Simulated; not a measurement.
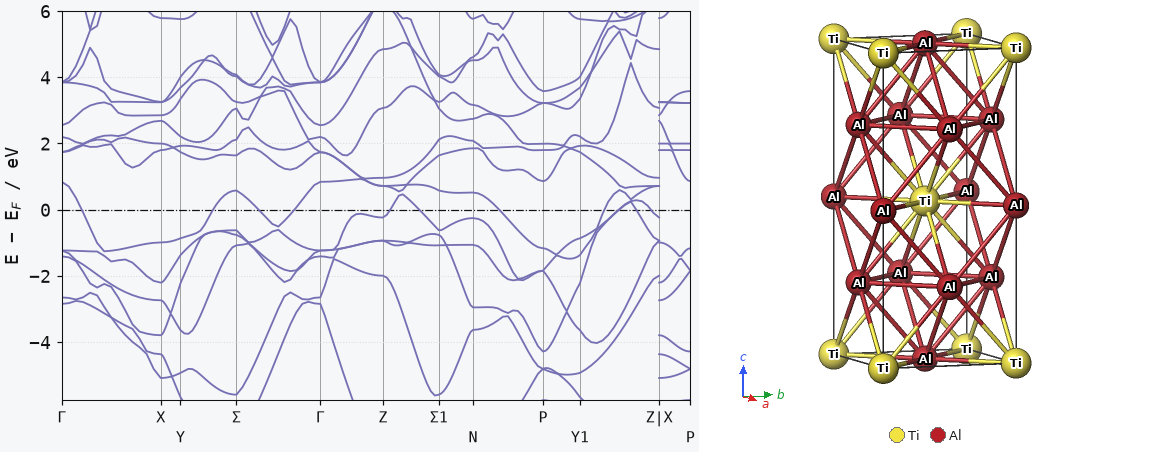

Band structure, beside the structure. Energies are counted from the Fermi level.

The input:

```yaml
crystal:
  lattice:
    - [-1.9111067713, 1.9111067713, 4.2806687947]
    - [1.9111067713, -1.9111067713, 4.2806687947]
    - [1.9111067713, 1.9111067713, -4.2806687947]
  atoms:
    - { symbol: Ti, position: [0.0, 0.0, 0.0] }
    - { symbol: Al, position: [0.25, 0.75, 0.5] }
    - { symbol: Al, position: [0.75, 0.25, 0.5] }
    - { symbol: Al, position: [0.5, 0.5, 0.0] }
hamiltonian:
  xc: rpbe
  pseudopotentials: { kind: paw }
kpoints:
  mp_grid: { grid: [10, 10, 10] }
  band_path:
    path:
      - [[0.0, 0.0, 0.0], [0.0, 0.0, 0.5], [-0.0996590294, 0.0996590294, 0.5], [-0.2998295147, 0.2998295147, 0.2998295147], [0.0, 0.0, 0.0], [0.5, 0.5, -0.5], [0.2998295147, 0.7001704853, -0.2998295147], [0.0, 0.5, 0.0], [0.25, 0.25, 0.25], [0.5, 0.5, -0.0996590294], [0.5, 0.5, -0.5]]
      - [[0.0, 0.0, 0.5], [0.25, 0.25, 0.25]]
    npoints: 14
scf:
  occupations: { method: fermi_dirac, width: 0.05 }
  n_extra_bands: 10
output:
  forces: true
  stress: true
  eigenvalues: true
  fatbands: true
```

System: TiAl$_{3}$, space group I4/mmm, 4 atoms in the primitive cell.

RPBE, built-in PAW, no spin polarisation, no spin-orbit coupling, 10×10×10 k mesh, 420 eV cutoff, Fermi-Dirac smearing of 0.05 eV.

Is there a gap at the Fermi level?

A metal: 3 bands cross the Fermi level along this path.

On which lines of the path do bands cross the Fermi level?

Bands cross the Fermi level on Γ–X, Y–Σ, Σ–Γ, Z–Σ1, N–P and Y1–Z, and not on X–Y, Γ–Z, Σ1–N, P–Y1 and X–P.

Which levels at P lie nearest to the Fermi level?

At P the nearest levels lie 1.17 eV below and 0.86 eV above the Fermi level.

The PAW data sets were made with another functional. The cell is at 4 GPa in this functional. The cell comes from a database of computed structures, and whether it is the stable form of this composition wasn't checked. In reduced coordinates of the cell that was run, X is (0, 0, 0.5), Y is (−0.1, 0.1, 0.5), Σ is (−0.3, 0.3, 0.3), Z is (0.5, 0.5, −0.5), Σ1 is (0.3, 0.7, −0.3), N is (0, 0.5, 0), P is (0.25, 0.25, 0.25) and Y1 is (0.5, 0.5, −0.1).

A run of the RPBE band structure behind this (4 atoms in its input) took 9.8 s on one thread of Intel Xeon at 2.3 GHz, with a peak memory of 0.44 GiB. Launch command: `dft run input.yaml --threads 1 --pin off --max-ram 3584MiB --backend cpu --events-out ev --progress --plain --runs-dir out`. The host was shared with other jobs. The program was a development build.
